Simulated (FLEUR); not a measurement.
## Energy of Sb along an even scaling of the cell

System: Sb (P6₃/mmc, 2 atoms in the cell).
Method: Kohn-Sham DFT of a periodic cell, LDA, all-electron, no spin polarisation (FLEUR MaX-R8.1 (later development tree)).

The 5 runs differ only in the geometry, by an even scaling of the cell at fixed fractional positions. The structure derives from a Materials Project entry.

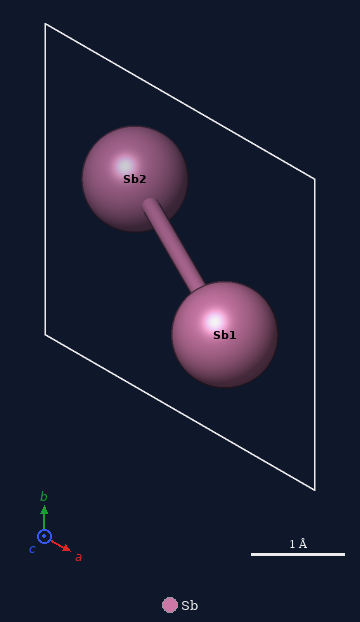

Figure 1. The structure of run 3 (ball-and-stick view of the cell of the calculation, along the c axis; atoms are numbered from 1 in the order of the input). An atom can appear more than once, as a periodic image.

## Input of run 3
```
<?xml version="1.0" encoding="UTF-8" standalone="no"?>
<fleurInput fleurInputVersion="0.39">
   <comment>
      Sb                                                                                                  
   </comment>
   <calculationSetup>
      <cutoffs Kmax="4.1" Gmax="12.7" GmaxXC="12.7" numbands="0"/>
      <scfLoop itmax="60" minDistance="0.00001" maxIterBroyd="15" imix="Anderson" alpha="0.05" precondParam="0.0" spinf="2.0" sdNocoIR="T"/>
      <coreElectrons ctail="T" frcor="F" kcrel="0" coretail_lmax="0"/>
      <xcFunctional name="vwn" relativisticCorrections="F"/>
      <magnetism jspins="1"/>
      <soc l_soc="F" theta="0.0" phi="0.0" spav="F"/>
      <expertModes spex="0" secvar="F"/>
      <geometryOptimization l_f="F" forcealpha="1.0" forcemix="BFGS" epsdisp="0.00001" epsforce="0.00001"/>
      <ldaU l_linMix="F" mixParam="0.05" spinf="1.0"/>
   </calculationSetup>
   <cell>
      <bzIntegration valenceElectrons="42.0" mode="hist" fermiSmearingEnergy="0.00183747">
         <kPointListSelection listName="default-1"/>
         <!-- k-points included here -->
         <xi:include xmlns:xi="http://www.w3.org/2001/XInclude" href="kpts.xml"> </xi:include>
      </bzIntegration>
      <!-- symmetry operations included here -->
      <xi:include xmlns:xi="http://www.w3.org/2001/XInclude" href="sym.xml"> </xi:include>
      <bulkLattice scale="1.0">
         <bravaisMatrix>
            <row-1>    6.3391475472460419     0.0000000000000000     0.0000000000000000</row-1>
            <row-2>   -3.1695737736230210     5.4898628142036516     0.0000000000000000</row-2>
            <row-3>    0.0000000000000000     0.0000000000000000    10.3371054860639173</row-3>
         </bravaisMatrix>
      </bulkLattice>
   </cell>
   <atomSpecies>
      <species name="Antimony (Sb)" element="Sb" atomicNumber="51">
         <mtSphere radius="2.66" gridPoints="879" logIncrement="0.015"/>
         <atomicCutoffs lmax="10" lnonsphr="10"/>
         <electronConfig flipSpins="F">
            <coreConfig>(1s1/2) (2s1/2) (2p1/2) (2p3/2) (3s1/2) (3p1/2) (3p3/2) (4s1/2) (3d3/2) (3d5/2)</coreConfig>
            <valenceConfig>(4p1/2) (4p3/2) (5s1/2) (4d3/2) (4d5/2) (5p1/2) (5p3/2)</valenceConfig>
            <stateOccupation state="(5p1/2)" spinUp="0.500000" spinDown="0.500000"/>
            <stateOccupation state="(5p3/2)" spinUp="1.000000" spinDown="1.000000"/>
         </electronConfig>
         <energyParameters s="5" p="5" d="5" f="4"/>
         <lo type="SCLO" l="1" n="4" eDeriv="0"/>
         <lo type="SCLO" l="1" n="4" eDeriv="1"/>
         <lo type="SCLO" l="2" n="4" eDeriv="0"/>
         <lo type="SCLO" l="2" n="4" eDeriv="1"/>
         <lo type="SCLO" l="0" n="5" eDeriv="2"/>
         <lo type="SCLO" l="3" n="4" eDeriv="2"/>
      </species>
   </atomSpecies>
   <atomGroups>
      <atomGroup species="Antimony (Sb)">
         <relPos label="                   1">-1.000/3.000 1.000/3.000 -1.000/4.000</relPos>
         <relPos label="                   2">1.000/3.000 -1.000/3.000 1.000/4.000</relPos>
         <force calculate="T" relaxXYZ="TTT"/>
      </atomGroup>
   </atomGroups>
   <output dos="F" band="F" slice="F">
      <checks vchk="F" cdinf="F"/>
      <bandDOS minEnergy="-.5*Htr" maxEnergy="0.5*Htr" sigma="0.015" storeEVData="T"/>
      <vacuumDOS vacdos="F" integ="F" star="F" nstars="0" locx1="0.0" locy1="0.0" locx2="0.0" locy2="0.0" nstm="0" tworkf="0.0"/>
      <unfoldingBand unfoldBand="F" supercellX="1" supercellY="1" supercellZ="1"/>
      <plotting iplot="0" polar="F">
         <plot TwoD="T" vec1="  1.0  0.0  0.0" vec2="  0.0  1.0  0.0" vec3="  0.0  0.0  1.0" zero="  0.0  0.0  0.0" file="plot"/>
      </plotting>
      <chargeDensitySlicing numkpt="0" minEigenval="0.0" maxEigenval="0.0" nnne="0" pallst="F"/>
      <specialOutput eonly="F"/>
      <moessbauerParams electricFieldGradient="T" isomerShift="T" coreHyperfine="T" valenceHyperfine="T"/>
      <magneticCircularDichroism mcd="F" energyLo="-10.0" energyUp="0.0"/>
   </output>
  <!-- We include the file relax.xml here to enable relaxations (see documentation) -->
  <xi:include xmlns:xi="http://www.w3.org/2001/XInclude" href="relax.xml"> <xi:fallback/> </xi:include>
</fleurInput>
```

Run 2 has the same physical settings and fractional positions; its lattice vectors (Å) are:
```
   3.309195    0.000000    0.000000
  -1.654598    2.865847    0.000000
   0.000000    0.000000    5.396230
```

## Results, with one run withheld

| run | volume per atom (Å³) | free energy per atom, from the lowest run given (meV) |
| --- | --- | --- |
| 1 | 25.055 | 0.00 |
| 2 | 25.588 | ? |
| 3 | 26.654 | 8.17 |
| 4 | 27.720 | 33.58 |
| 5 | 28.253 | 51.18 |

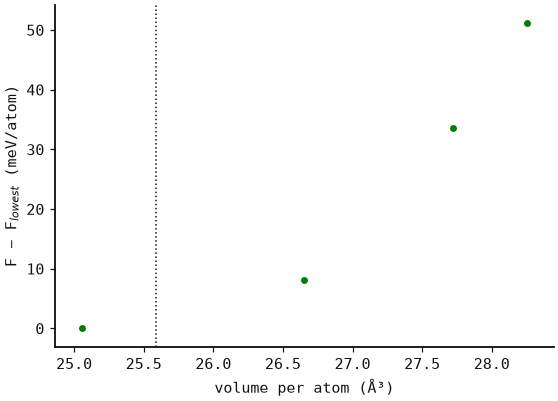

Figure 2. Free energy per atom of the runs given; the dotted line marks run 2.

What should run 2 give?

A quadratic polynomial in V^(−2/3) (the Birch–Murnaghan form), fitted to the 4 runs given, misses them by at most 0.02 meV per atom. With x = V^(−2/3) − 0.11146 Å⁻², it reads F = 12.239 − 7243.9 x + 9.2838e+05 x² (meV per atom). At run 2 it gives −1.85 meV per atom, and the run itself gives −1.84. The fit has its minimum at 25.522 Å³ per atom, where V d²F/dV² gives 68.9 GPa. Cell shape and fractional positions are held, so this is the stiffness under even scaling; the relaxed bulk modulus wasn't computed.

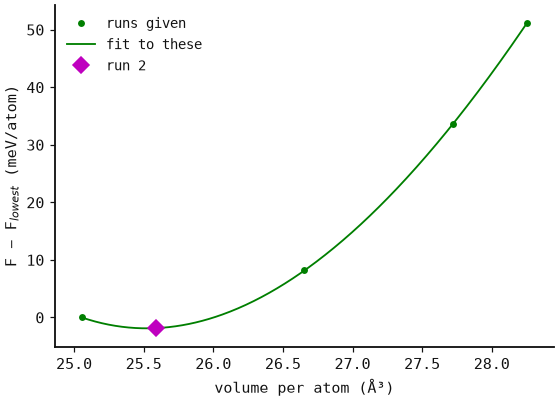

Figure 3. The fit and the withheld run.

## Output (run 2)
```
Welcome to FLEUR        (www.flapw.de)
      MaX-Release 8.1          (www.max-centre.eu)

 ========== k-point set info ==========
 Selected k-point list: default-1
 k-point list type: mesh
 9 x 9 x 5
 Number of k points: 36

 ------------Calculation Setup---------------------------
 Number of MPI-tasks      :            1
 Number of PE/node        :            1
 Number of OMP-threads    :            1
 Most efficient MPI parallelization for:
           1           2           3           4           6           9          12          18          36
 Additional eigenvalue parallelization possible
 Number of basis functions:          499
 Approximate size of matrices (H+S) per k-point:         0.004 GB
 --------------------------------------------------------

 Iteration:     1   Distance:       4.52095990 me/bohr^3

 Iteration:     2   Distance:       4.22579776 me/bohr^3

 Iteration:     3   Distance:       1.30483752 me/bohr^3

 Iteration:     4   Distance:       0.10938520 me/bohr^3

 Iteration:     5   Distance:       0.09731417 me/bohr^3

 Iteration:     6   Distance:       0.00958898 me/bohr^3

 Iteration:     7   Distance:       0.00135859 me/bohr^3

 Iteration:     8   Distance:       0.00159969 me/bohr^3

 Iteration:     9   Distance:       0.00008594 me/bohr^3

 Iteration:    10   Distance:       0.00001212 me/bohr^3

 Iteration:    11   Distance:       0.00001352 me/bohr^3

 Iteration:    12   Distance:       0.00000051 me/bohr^3

 ********************************************************************
 Run finished successfully
 Stop message:
   all done
 ********************************************************************
```

Wall time of the runs with 2 atoms in the input: LDA equation of state (4 runs), 29 to 34 s each; LDA band structure, 33 s. They ran on one thread of Arm Neoverse V2. Launch command of the longest: `inpgen -f crystal.txt -profile fastHighL; fleur_MPI`. Each time covers all that its run computed. The hosts were shared with other jobs.
